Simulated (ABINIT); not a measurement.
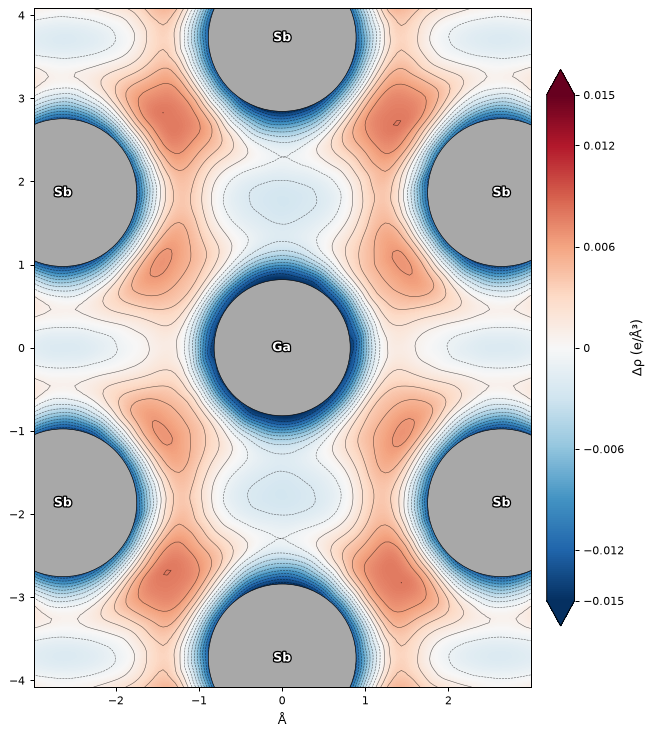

GaSb3. Difference of the valence pseudo-densities of two functionals at the same geometry, on the (11̄0) plane of the calculation cell: r2SCAN less LDA.

Space group Fm-3m; a cell that goes back to a database of computed crystals (as listed there, or changed since), not necessarily the ambient phase.

Both computed with ABINIT (plane waves, PAW), on the same k-point mesh. Grey discs cover the atomic cores.

Where does the change of functional move the electrons?

Against LDA, r2SCAN gives less density around Sb (−0.006 e/Å³ on average at 1.0 Å from the nucleus), less density around Ga (−0.009 e/Å³ on average at 1.0 Å from the nucleus) and a change of +0.006 e/Å³ at the midpoint of Ga–Sb.

Wall times with 4 atoms in the input: LDA band structure, 4.5 min; r2SCAN band structure, 21 min. They ran on one thread of Arm Neoverse V2. Each time covers all that its run computed. The hosts were shared, so the times are rough.
